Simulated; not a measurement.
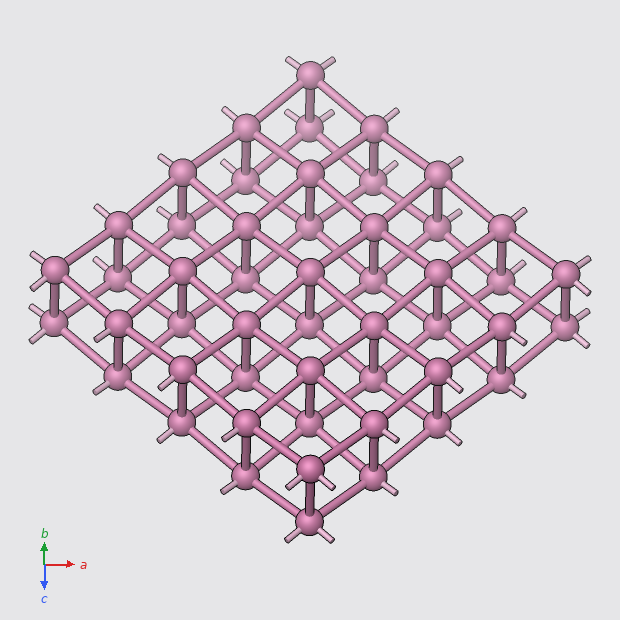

A cut-out of a periodic net derived from a crystal structure. Nodes are coloured by topological kind. One layer is drawn. Edges to nodes outside the piece are drawn as stubs.

Describe the net.

Answer. A uninodal 5-connected, two-periodic (layers) net.

Give point symbol and coordination sequence.

Answer. 4⁸·6², sequence 5, 12, 20, 28, 36.

Where the net comes from. The compound is SnSe (space group Cmcm, No. 63), taken as coordinates from a relaxation with DFT, PBE-D3(BJ), plane waves, PAW. Bonds are taken as Se–Sn below 3.4 Å; no other contact counts. Simplification: prune 0- and 1-connected atoms, fold 2-connected ones into links. Sn and Se are 5-connected nodes.

Run time: the PBE-D3(BJ) relaxation behind this (4 atoms in its input) took 32 s on 2 threads of Arm Neoverse V1. The host was shared, so the time is rough. The program was a development build.
